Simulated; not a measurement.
```
Te Rh
1.0
     4.06210    0.00000    0.00000
    -2.03105    3.51788    0.00000
     0.00000    0.00000    5.69614
Te Rh
2 2
Direct
  0.33333 0.66667 0.25000
  0.66667 0.33333 0.75000
  0.00000 0.00000 0.00000
  0.00000 0.00000 0.50000
```

Space group P6₃/mmc; computed without spin polarisation.

Theory: DFT PBE, scalar-relativistic, plane waves, PAW.

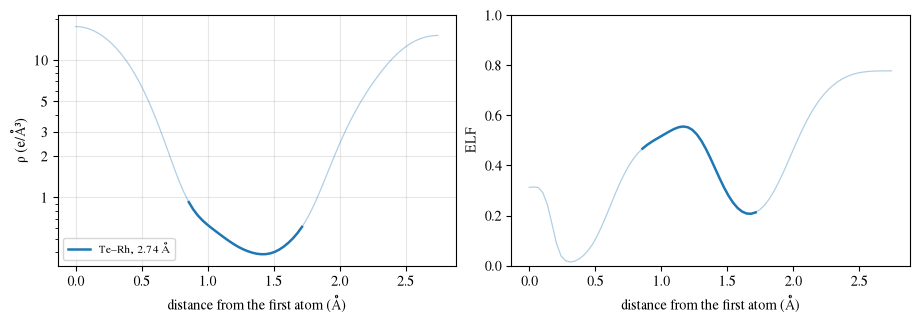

TeRh. Valence electron density and ELF along straight lines between neighbouring atoms. Thin, pale parts lie inside the atomic spheres.

Core electrons are frozen (PAW), and the valence fields are smoothed inside the atomic spheres.

What can be read from the curves?

Answer. Te–Rh (2.74 Å): ρ at the midpoint is about 0.39 e/Å³; the ELF is about 0.45 at the midpoint.

Timing: the PBE single point behind this (4 atoms in its input) took 41 s on one thread of Intel Xeon 6975P-C (Granite Rapids). The host was shared with other jobs. The program was a development build.
